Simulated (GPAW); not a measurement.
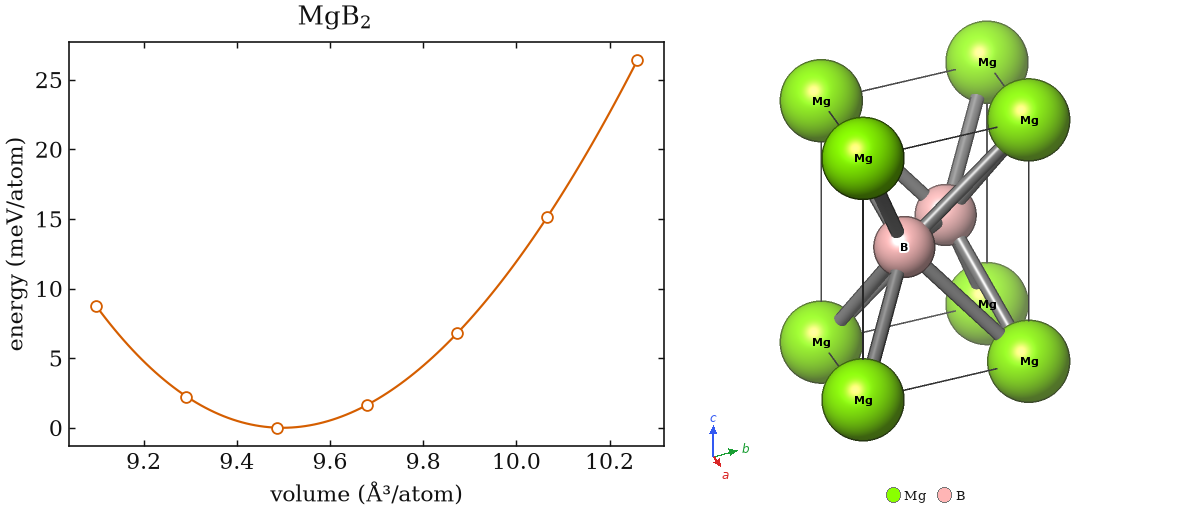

The plot gives the computed energy against volume for MgB₂, space group P6/mmm (No. 191). The conventional cell is drawn beside the plot.

Structure:
```cif
data_structure
_symmetry_space_group_name_H-M 'P 1'
_symmetry_Int_Tables_number 1
_cell_length_a 3.0850
_cell_length_b 3.0850
_cell_length_c 3.5230
_cell_angle_alpha 90.000
_cell_angle_beta 90.000
_cell_angle_gamma 120.000
_cell_volume 29.04
loop_
_atom_site_label
_atom_site_type_symbol
_atom_site_fract_x
_atom_site_fract_y
_atom_site_fract_z
_atom_site_occupancy
Mg1 Mg 0.00000 0.00000 0.00000 1
B1 B 0.66667 0.33333 0.50000 1
B2 B 0.33333 0.66667 0.50000 1
```

Calculation (GPAW 26.7.0): PAW DFT in plane waves, on a grid or in atomic orbitals, no spin polarisation; energies at scaled volumes of the given cell, shape and fractions fixed, counted from the fit's minimum, third-order Birch-Murnaghan fit. Level: PBEsol.

- k mesh: 10×10×8
- occupations: Fermi–Dirac
- smearing width: 0.05 eV
- potentials: PAW data sets made by gpaw setup for the functional
- wave cutoff: 800 eV
- program settings: basis pw

This calculation gives: equilibrium volume 9.50 Å³/atom and bulk modulus 156 GPa.

Now Mg is replaced by Zr on all its sites, which gives ZrB₂ in the same structure. How do these quantities change?

The equilibrium volume rises from 9.50 to 10.05 Å³/atom (+5.8 %) and the bulk modulus rises from 156 to 251 GPa (+61 %).

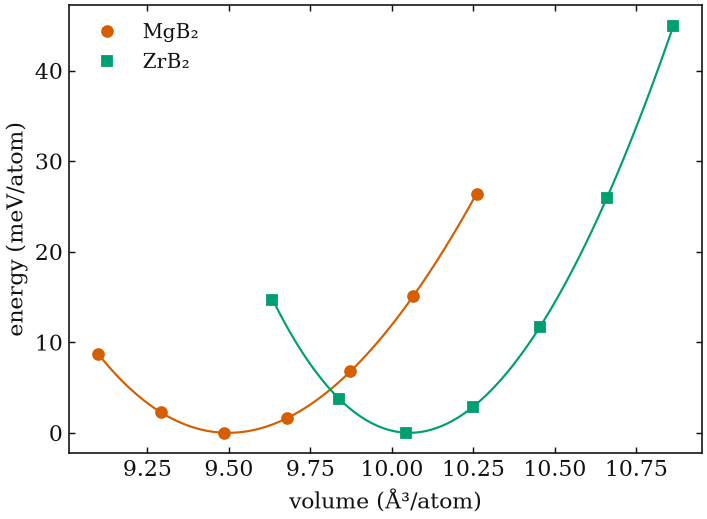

The two results together.

For both, limits of the calculation: the atomic fractions, and in a volume scan the shape, are frozen while scaling, which makes layered, chain and framework solids too stiff.

V0 and the bulk modulus come from third-order Birch–Murnaghan fits.

Of two timed runs behind this (PBEsol equation of state; inputs of 3 atoms), the shorter needed 74 s of wall time and the longer 2.6 min, on 1 to 4 threads or MPI ranks of Arm Neoverse V2. The hosts were shared with other jobs, which can slow a run.
